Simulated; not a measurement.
## Energy of CaF2 along an even scaling of the cell

System: CaF2 (Fm-3m, 3 atoms in the cell).
Method: Kohn-Sham DFT of a periodic cell, PBE, all-electron LAPW, scalar-relativistic, no spin polarisation.

The 7 runs differ only in the geometry, by an even scaling of the cell at fixed fractional positions. The structure derives from an entry of the Crystallography Open Database.

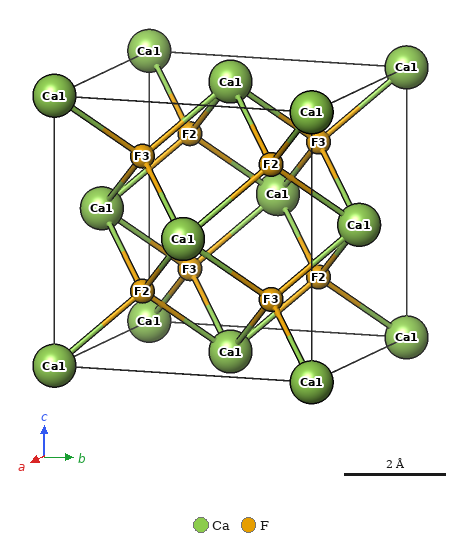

Figure 1. The structure of run 4 (ball-and-stick view of the cell 4 times as large as that of the calculation, set on its symmetry axes, seen slightly off an axis; atoms are numbered from 1 in the order of the input).

## Input of run 4
```yaml
crystal:
  lattice:
    - [0.0, 2.731, 2.731]
    - [2.731, 0.0, 2.731]
    - [2.731, 2.731, 0.0]
  atoms:
    - { symbol: Ca, position: [0.0, 0.0, 0.0] }
    - { symbol: F, position: [0.75, 0.75, 0.75] }
    - { symbol: F, position: [0.25, 0.25, 0.25] }
kpoints:
  mp_grid: { grid: [8, 8, 8] }
scf:
  occupations: { method: fermi_dirac, width: 0.05 }
hamiltonian:
  xc: pbe
  pseudopotentials: { kind: all_electron, lapw: { basis_error: 0.001 } }
output:
  forces: true
  stress: true
  eigenvalues: true
```

Command:
```bash
dft run input.yaml --threads 2 --pin off --max-ram 6144MiB --backend cpu --events-out ev --progress --plain --runs-dir out
```

Run 5 differs from it as follows:
```diff
-    - [0.0, 2.731, 2.731]
-    - [2.731, 0.0, 2.731]
-    - [2.731, 2.731, 0.0]
+    - [0.0, 2.7490866198, 2.7490866198]
+    - [2.7490866198, 0.0, 2.7490866198]
+    - [2.7490866198, 2.7490866198, 0.0]
```

## Results, with one run withheld

```csv
run,volume per atom (Å³),"free energy per atom, from the lowest run given (meV)",pressure (GPa),gap on the mesh (eV)
1,12.764,27.80,8.35,7.67
2,13.036,15.61,6.07,7.54
3,13.308,7.10,4.02,7.41
4,13.579,1.88,2.18,7.29
5,13.851,?,?,?
6,14.122,0.00,−0.96,7.06
7,14.394,2.78,−2.30,6.95
```

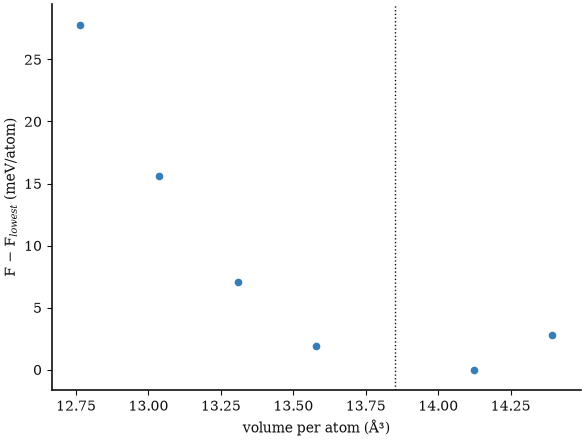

Figure 2. Free energy per atom of the runs given; the dotted line marks run 5.

What should run 5 give?

A cubic polynomial in V^(−2/3) (the Birch–Murnaghan form), fitted to the 6 runs given, misses them by at most 0.01 meV per atom. With x = V^(−2/3) − 0.17626 Å⁻², it reads F = 2.8613 + 1870 x + 2.5817e+05 x² + 3.0739e+05 x³ (meV per atom). At run 5 it gives −0.39 meV per atom, and the run itself gives −0.39. The slope of the fit gives a pressure −dF/dV of 0.53 GPa there, and the run prints 0.52 GPa. The fit has its minimum at 13.944 Å³ per atom, where V d²F/dV² gives 77.5 GPa: the bulk modulus at this level, since symmetry fixes the shape and the positions. The gap on the mesh goes, without turning, from 7.67 eV in run 1 to 6.95 eV in run 7; run 5 has 7.18 eV. These are gaps of this functional on this mesh, which can miss the band edges; they aren't the measured gap.

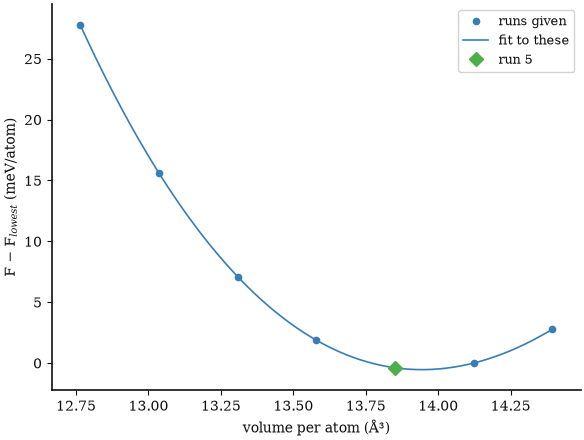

Figure 3. The fit and the withheld run.

## Output, shortened to warnings, some set-up lines, iterations and results (run 5)
```
Basis set: ecut = 256.4604210308306 eV, 387 PW (Γ), exchange–correlation at level 2
Symmetry: 48 space group operations
k-points: 29 of 512
Initial density: superposition of atomic densities (chi_scale 0.1, normalization cell, long waves kept (reshape's long-wave potential 0.00 eV rms))
[...]
SCF iter   1: F=—  HF=-23959.511835 eV  |F-HF|=—  |Δ(HF+E_count)|=         —  Δρ=4.69e-2  dr2=1.10e0  ethr=3.44e-3  ⟨swp⟩=2.0  Hψ=3729  notcnv=0
SCF iter   2: F=—  HF=-23958.500006 eV  |F-HF|=—  |Δ(HF+E_count)|=    1.01e0  Δρ=8.53e-3  dr2=4.83e-2  ethr=1.51e-4  ⟨swp⟩=2.0  Hψ=3281  notcnv=0
SCF iter   3: F=—  HF=-23958.245237 eV  |F-HF|=—  |Δ(HF+E_count)|=   2.55e-1  Δρ=1.04e-2  dr2=5.89e-2  ethr=1.51e-4  ⟨swp⟩=3.0  Hψ=2083  notcnv=0
SCF iter   4: F=—  HF=-23958.263228 eV  |F-HF|=—  |Δ(HF+E_count)|=   1.80e-2  Δρ=9.21e-4  dr2=6.08e-4  ethr=1.51e-4  ⟨swp⟩=2.9  Hψ=1898  notcnv=0
SCF iter   5: F=—  HF=-23958.263542 eV  |F-HF|=—  |Δ(HF+E_count)|=   3.14e-4  Δρ=3.17e-4  dr2=6.73e-5  ethr=1.90e-6  ⟨swp⟩=2.9  Hψ=1858  notcnv=0
SCF iter   6: F=—  HF=-23958.263566 eV  |F-HF|=—  |Δ(HF+E_count)|=   2.36e-5  Δρ=1.41e-4  dr2=1.12e-5  ethr=2.10e-7  ⟨swp⟩=3.0  Hψ=1906  notcnv=0
SCF iter   7: F=—  HF=-23958.263600 eV  |F-HF|=—  |Δ(HF+E_count)|=   3.45e-5  Δρ=3.99e-5  dr2=8.97e-7  ethr=3.51e-8  ⟨swp⟩=2.0  Hψ=1769  notcnv=0
SCF iter   8: F=-23958.263599 eV  HF=-23958.263599 eV  |F-HF|=2.74e-8  |Δ(HF+E_count)|=   8.47e-7  Δρ=4.62e-6  dr2=1.20e-8  ethr=2.80e-9  ⟨swp⟩=2.0  Hψ=1770  notcnv=0
SCF 1 converged in 8 iterations: F = -23958.263599 eV  dr2 = 1.20e-8
SCF converged after 8 iterations
Free energy (F): -23958.263599 eV
Harris-Foulkes:  -23958.263599 eV  (|F-HF|=2.74e-8)
Internal energy: -23958.263599 eV  (E = F + TS)
E sigma→0 (E₀):  -23958.263599 eV
Fermi energy:    7.102964 eV
--- Per-component energies (eV) ---
  E_band       = -2903.405458
  E_kinetic    = 24098.085149
  E_xc         = -1553.713353
  E_electrostatic = -46502.635396  (all electrons and nuclei)
  E_smearing   = -0.000000  (= −TS)
  E_closure    = 0.000000  (closes the sum)
  E_atoms      = -23940.924683  (free atoms, spherical and without spin; not in F)
  Σ components = -23958.263599   (vs F -23958.263599, Δ=0.00e0)
  Basis errors (estimates in eV, not in F): energy 3.9e-4 per atom: plane waves 3.6e-4 (2.0e-4 summed), levels above the bands 6.4e-62, relativity 1.3e-8, radial functions 3.5e-5, core shells 4.9e-9; eigenvalues (radial functions only) 4.0e-6; not estimated: angular momenta, meshes, grids; target …
--- Forces (eV/Å), atoms counted from 1 ---
  atom   1  Ca    -0.00000000    -0.00000000    -0.00000000
  atom   2  F      0.00000000    -0.00000000    -0.00000000
  atom   3  F      0.00000000     0.00000000     0.00000000
  max |Σ_I F_I| component: 2.54e-17 eV/Å
--- Stress (GPa, compression-positive) ---
        0.523106       0.000000       0.000000
        0.000000       0.523106      -0.000000
        0.000000      -0.000000       0.523106
  P = ⅓ Tr σ = 0.5231 GPa (5.231 kbar)
```

Cost: 7 timed runs behind this (PBE single point; inputs of 3 atoms) took 1.9 to 2.2 s of wall time each (median 2 s), on 2 threads of Intel Xeon 6975P-C (Granite Rapids). The hosts were shared, and the program was a development build.
